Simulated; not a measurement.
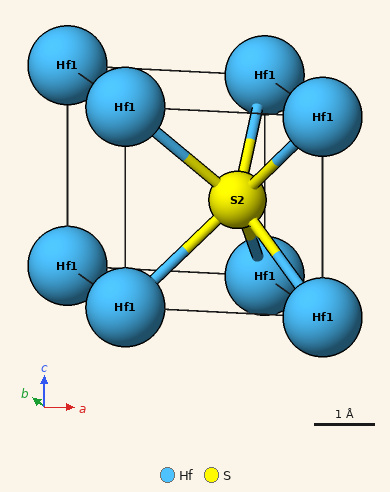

The structure (ball-and-stick view of the cell of the calculation, seen slightly off an axis; atoms are numbered from 1 in the order of the input).

**Two runs on HfS**

System: HfS (2 atoms in the cell).
Method of the first run: DFT PBE, scalar-relativistic, plane waves, PAW, no spin polarisation.

The structure derives from a Materials Project entry. Text and figures count atoms from 1; the logs count them from 0 in places.

## Input file, the first run
```yaml
crystal:
  lattice:
    - [3.4044916138, 0.0, 0.0]
    - [-1.7022458069, 2.9483762245, 0.0]
    - [0.0, 0.0, 3.448782605]
  atoms:
    - { symbol: Hf, position: [0.0, 0.0, 0.0] }
    - { symbol: S, position: [0.66666667, 0.33333333, 0.5] }
basis:
  ecutwfc: 420
kpoints:
  mp_grid: { grid: [15, 15, 12] }
hamiltonian:
  xc: pbe
scf:
  occupations: { method: gaussian, width: 0.1 }
output:
  forces: true
  stress: true
  eigenvalues: true
  write_density: true
  write_potential: true
  elf: true
  volumetric_format: npy
```

Command:
```bash
dft run input.yaml --threads 1 --pin off --max-ram 1331MiB --backend cpu --events-out ev --progress --plain --runs-dir out
```

Hardware: 1 thread of an Arm (aarch64) CPU, shared host.

## Output, shortened to warnings, some set-up lines, iterations and results (the first run)
```
Basis set: ecut = 420 eV, 671 PW (Γ), exchange–correlation on 48×48×48 points (8 copies of the dense FFT grid, shifted against one another)
Symmetry: 12 space group operations
k-points: 189 of 2700 (time reversal used)
Initial density: superposition of atomic densities (neutral atoms: chi_scale 0, normalization atom), corrected by the library's trained network
[...]
SCF iter   1: F=—  HF=-16626.416729 eV  |F-HF|=—  |Δ(HF+E_count)|=         —  Δρ=5.44e-3  dr2=1.23e-2  ethr=1.77e-3  ⟨swp⟩=5.0  Hψ=16226  notcnv=0
SCF iter   2: F=—  HF=-16626.414889 eV  |F-HF|=—  |Δ(HF+E_count)|=   1.84e-3  Δρ=3.39e-3  dr2=5.20e-3  ethr=3.84e-5  ⟨swp⟩=1.1  Hψ=5321  notcnv=0
SCF iter   3: F=—  HF=-16626.414505 eV  |F-HF|=—  |Δ(HF+E_count)|=   3.85e-4  Δρ=1.55e-3  dr2=1.37e-3  ethr=1.63e-5  ⟨swp⟩=2.0  Hψ=6485  notcnv=0
SCF iter   4: F=—  HF=-16626.413754 eV  |F-HF|=—  |Δ(HF+E_count)|=   7.51e-4  Δρ=2.74e-4  dr2=1.18e-5  ethr=4.28e-6  ⟨swp⟩=2.0  Hψ=6735  notcnv=0
SCF iter   5: F=—  HF=-16626.413796 eV  |F-HF|=—  |Δ(HF+E_count)|=   4.21e-5  Δρ=4.37e-5  dr2=7.92e-7  ethr=3.70e-8  ⟨swp⟩=2.0  Hψ=6803  notcnv=0
SCF iter   6: F=—  HF=-16626.413795 eV  |F-HF|=—  |Δ(HF+E_count)|=   3.15e-7  Δρ=3.36e-5  dr2=5.41e-7  ethr=3.13e-10  ⟨swp⟩=9.6  Hψ=32667  notcnv=0
SCF iter   7: F=-16626.413795 eV  HF=-16626.413795 eV  |F-HF|=1.42e-8  |Δ(HF+E_count)|=   2.11e-7  Δρ=6.22e-6  dr2=1.08e-8  ethr=3.13e-10  ⟨swp⟩=6.0  Hψ=25264  notcnv=0
SCF 1 converged in 7 iterations: F = -16626.413795 eV  dr2 = 1.08e-8
SCF converged after 7 iterations
Free energy (F): -16626.413795 eV
Harris-Foulkes:  -16626.413795 eV  (|F-HF|=1.42e-8)
Internal energy: -16626.412863 eV  (E = F + TS)
E sigma→0 (E₀):  -16626.413329 eV
Entropy (-TS):   -0.000932 eV (-0.466 meV/atom)
Fermi energy:    18.342384 eV
--- Per-component energies (eV) ---
  E_band       = 28.879380
  E_kinetic    = 533.380480
  E_local      = -5709.942426  (includes V_loc(G=0)·N_el)
  E_nonlocal   = -1216.761225
  E_hartree    = 2678.751979
  E_xc         = -398.585074
  E_vxc        = -355.885245  (∫ρ·V_xc dr)
  E_paw        = -7526.930803  (= ΣΔE_a)
  E_vpaw       = 1420.585410  (= ΣTr[D̂ρ^β])
  E_aug_tail   = 0.000000  (compensation charges beyond the density's cutoff)
  E_ewald      = -4986.325794
  E_smearing   = -0.000932  (= −TS)
  E_closure    = 0.000000  (closes the sum)
  Σ components = -16626.413795   (vs F -16626.413795, Δ=0.00e0)
--- Forces (eV/Å), atoms counted from 1 ---
  atom   1  Hf     0.00000000     0.00000000     0.00000000
  atom   2  S     -0.00000000     0.00000000     0.00000000
  max |Σ_I F_I| component: 3.17e-16 eV/Å
--- Stress (GPa, compression-positive) ---
       -0.517695      -0.000000      -0.000000
       -0.000000      -0.517695       0.000000
       -0.000000       0.000000      -0.168389
  P = ⅓ Tr σ = -0.4013 GPa (-4.013 kbar)
```

For the second run the input was changed thus:
```diff
+  initial_density: { chi_scale: 0.0 }
-  write_density: true
-  write_potential: true
-  elf: true
-  volumetric_format: npy
```

Predict how the results change.

Both reach the same energy, so the change doesn't alter the result. The SCF takes 8 iterations against 7. The two runs start from different initial densities, which also moves the count.

## Output, shortened to warnings, some set-up lines, iterations and results (the second run)
```
Basis set: ecut = 420 eV, 671 PW (Γ), exchange–correlation on 48×48×48 points (8 copies of the dense FFT grid, shifted against one another)
Symmetry: 12 space group operations
k-points: 189 of 2700 (time reversal used)
Initial density: superposition of atomic densities (chi_scale 0, normalization cell)
[...]
SCF iter   1: F=—  HF=-16626.549617 eV  |F-HF|=—  |Δ(HF+E_count)|=         —  Δρ=3.78e-2  dr2=5.58e-1  ethr=3.10e-3  ⟨swp⟩=5.0  Hψ=16117  notcnv=0
SCF iter   2: F=—  HF=-16626.456528 eV  |F-HF|=—  |Δ(HF+E_count)|=   9.31e-2  Δρ=2.23e-2  dr2=1.80e-1  ethr=1.74e-3  ⟨swp⟩=2.0  Hψ=6038  notcnv=0
SCF iter   3: F=—  HF=-16626.434196 eV  |F-HF|=—  |Δ(HF+E_count)|=   2.23e-2  Δρ=5.72e-3  dr2=1.26e-2  ethr=5.62e-4  ⟨swp⟩=2.0  Hψ=6695  notcnv=0
SCF iter   4: F=—  HF=-16626.412611 eV  |F-HF|=—  |Δ(HF+E_count)|=   2.16e-2  Δρ=2.01e-3  dr2=7.62e-4  ethr=3.95e-5  ⟨swp⟩=2.0  Hψ=7470  notcnv=0
SCF iter   5: F=—  HF=-16626.413993 eV  |F-HF|=—  |Δ(HF+E_count)|=   1.38e-3  Δρ=8.69e-4  dr2=3.67e-4  ethr=2.38e-6  ⟨swp⟩=2.0  Hψ=6816  notcnv=0
SCF iter   6: F=—  HF=-16626.413766 eV  |F-HF|=—  |Δ(HF+E_count)|=   2.27e-4  Δρ=2.52e-4  dr2=3.59e-5  ethr=1.15e-6  ⟨swp⟩=2.0  Hψ=6809  notcnv=0
SCF iter   7: F=—  HF=-16626.413795 eV  |F-HF|=—  |Δ(HF+E_count)|=   2.93e-5  Δρ=2.93e-5  dr2=2.87e-7  ethr=1.12e-7  ⟨swp⟩=2.0  Hψ=4671  notcnv=0
SCF iter   8: F=-16626.413795 eV  HF=-16626.413795 eV  |F-HF|=4.50e-9  |Δ(HF+E_count)|=   4.32e-8  Δρ=5.12e-6  dr2=5.50e-9  ethr=3.13e-10  ⟨swp⟩=5.3  Hψ=17115  notcnv=0
SCF 1 converged in 8 iterations: F = -16626.413795 eV  dr2 = 5.50e-9
SCF converged after 8 iterations
Free energy (F): -16626.413795 eV
Harris-Foulkes:  -16626.413795 eV  (|F-HF|=4.50e-9)
Internal energy: -16626.412863 eV  (E = F + TS)
E sigma→0 (E₀):  -16626.413329 eV
Entropy (-TS):   -0.000932 eV (-0.466 meV/atom)
Fermi energy:    18.342355 eV
--- Per-component energies (eV) ---
  E_band       = 28.871751
  E_kinetic    = 533.381310
  E_local      = -5709.947510  (includes V_loc(G=0)·N_el)
  E_nonlocal   = -1216.766014
  E_hartree    = 2678.756211
  E_xc         = -398.585367
  E_vxc        = -355.885548  (∫ρ·V_xc dr)
  E_paw        = -7526.925700  (= ΣΔE_a)
  E_vpaw       = 1420.583444  (= ΣTr[D̂ρ^β])
  E_aug_tail   = 0.000000  (compensation charges beyond the density's cutoff)
  E_ewald      = -4986.325794
  E_smearing   = -0.000932  (= −TS)
  E_closure    = 0.000000  (closes the sum)
  Σ components = -16626.413795   (vs F -16626.413795, Δ=0.00e0)
--- Forces (eV/Å), atoms counted from 1 ---
  atom   1  Hf     0.00000000     0.00000000     0.00000000
  atom   2  S     -0.00000000     0.00000000     0.00000000
  max |Σ_I F_I| component: 3.68e-16 eV/Å
--- Stress (GPa, compression-positive) ---
       -0.517868      -0.000000      -0.000000
       -0.000000      -0.517868       0.000000
       -0.000000       0.000000      -0.168801
  P = ⅓ Tr σ = -0.4015 GPa (-4.015 kbar)
```

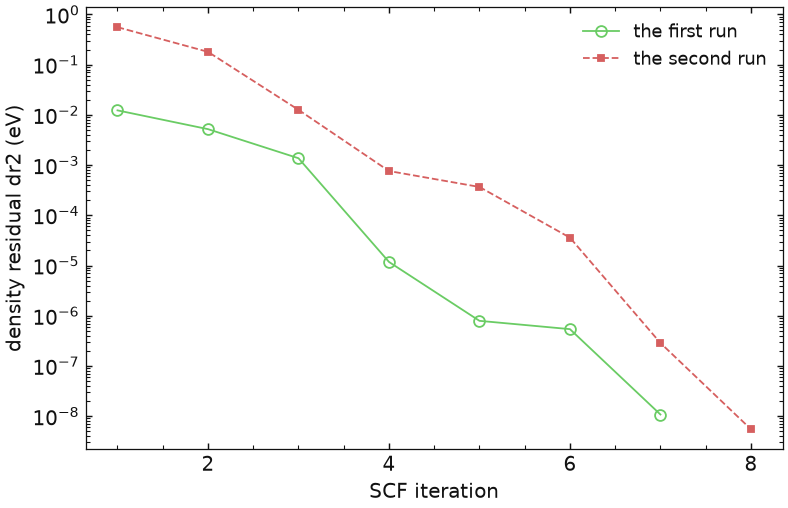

Convergence of the two runs: density residual dr2 against the SCF iteration. The first run takes 7 iterations in all, and the second run takes 8.

## The two runs side by side

| quantity | the first run | the second run |
| --- | --- | --- |
| outcome | converged | converged |
| free energy per atom (eV) | −8313.2069 | −8313.2069 |
| energy per atom, smearing taken to zero (eV) | −8313.2067 | −8313.2067 |
| gap on the mesh (eV) | 0.00 | 0.00 |
| pressure (GPa) | −0.40 | −0.40 |
| largest force (eV/Å) | 0.000 | 0.000 |
| SCF iterations | 7 | 8 |
| irreducible k-points | 189 | 189 |
| plane waves at Γ | 671 | 671 |
| wall time (shared host) | 22 s | 14 s |

For both runs: Spin–orbit coupling is left out, which matters for Hf.
